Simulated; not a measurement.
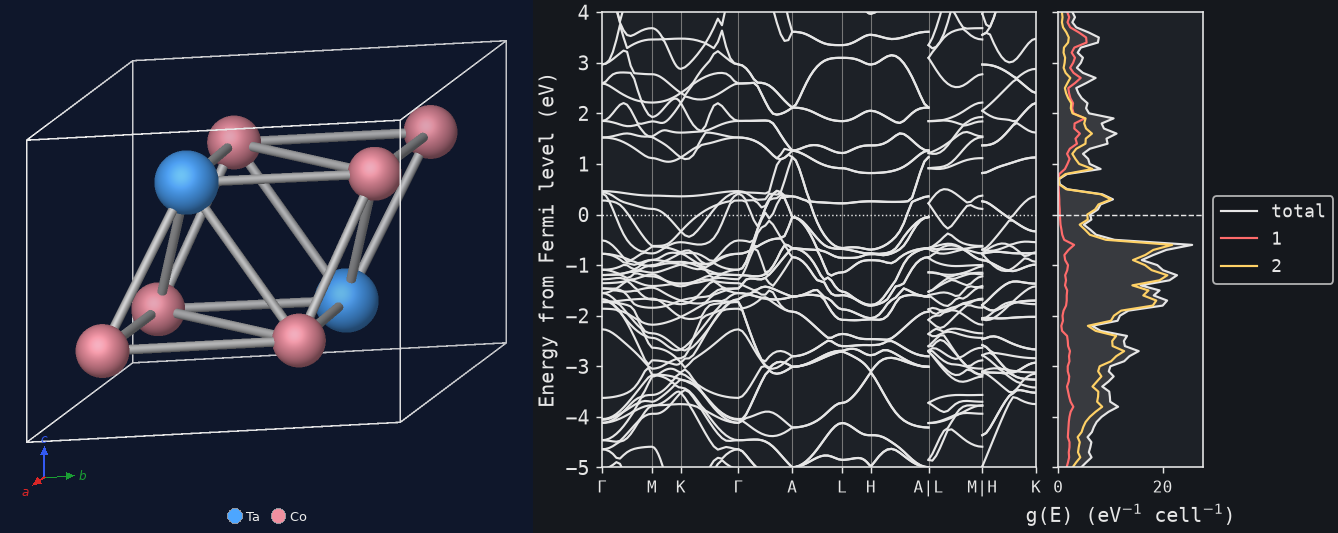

Band structure and density of states, beside the structure. Energies are counted from the Fermi level. The partial curves are projected on Löwdin-orthogonalised atomic shells.

System: TaCo3, space group P6_3/mmc, 8 atoms in the cell.

Computed with an electronic-structure code: DFT r2SCAN, scalar-relativistic, plane waves, PAW, no spin polarisation, 12×12×10 k mesh, 500 eV cutoff.

The numbered curves are projections. Which is which? The candidates: Co, Ta.

Answer. 1 is Ta; 2 is Co.

Metal, semiconductor or insulator?

Answer. A metal: bands cross the Fermi level along this path.

The run has no spin polarisation, so a magnetic state may lie lower. The cell is at −8 GPa in this functional. Spin-orbit coupling is left out, which matters for Ta.

The r2SCAN single point behind this (8 atoms in its input) took 7.5 min (wall time) on one thread of Arm Neoverse V2, with a peak memory of 1.5 GiB. The host was shared, and the program was a development build.
